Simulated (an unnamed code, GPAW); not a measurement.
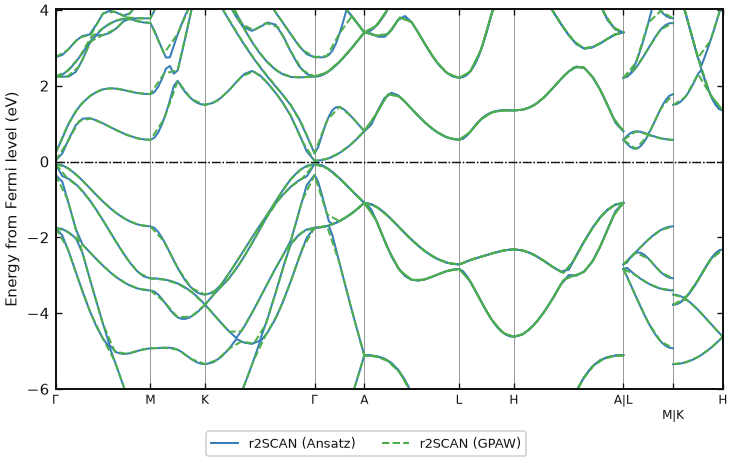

Band structures of hexagonal-diamond (lonsdaleite-type) Ge, space group P6_3/mmc, 4 atoms in the cell (a = 3.998 Å, c = 6.599 Å (hexagonal axes)), by two programs with one functional on the same cell. Each is counted from its own Fermi level.

Q: How do the runs compare?

A: r2SCAN (unnamed code) gives a gap of 0.09 eV along the path and r2SCAN (GPAW) gives a gap of 0.09 eV along the path.

Settings. r2SCAN (unnamed code): unnamed-code PAW, no spin polarisation, no spin-orbit coupling, 8×8×4 k mesh, 500 eV cutoff, Fermi-Dirac smearing of 0.05 eV (unnamed code). r2SCAN (GPAW): GPAW PAW data sets (gpaw-data 1.2.1), no spin polarisation, no spin-orbit coupling, 6×6×4 k mesh, 600 eV cutoff, Fermi-Dirac smearing of 0.05 eV (GPAW 26.7.0).

Spin-orbit coupling is left out, which matters for Ge. The PAW data sets were made with another functional. LDA, GGA and most meta-GGA functionals understate gaps. This isn't the form of Ge at room conditions, which is diamond.

Wall-clock times with 4 atoms in the input: r2SCAN band structure in the unnamed code, 16 s on 2 threads of Intel Xeon at 2.7 GHz. Each time covers all that its run computed. The hosts were shared with other jobs. The unnamed code was a development build.
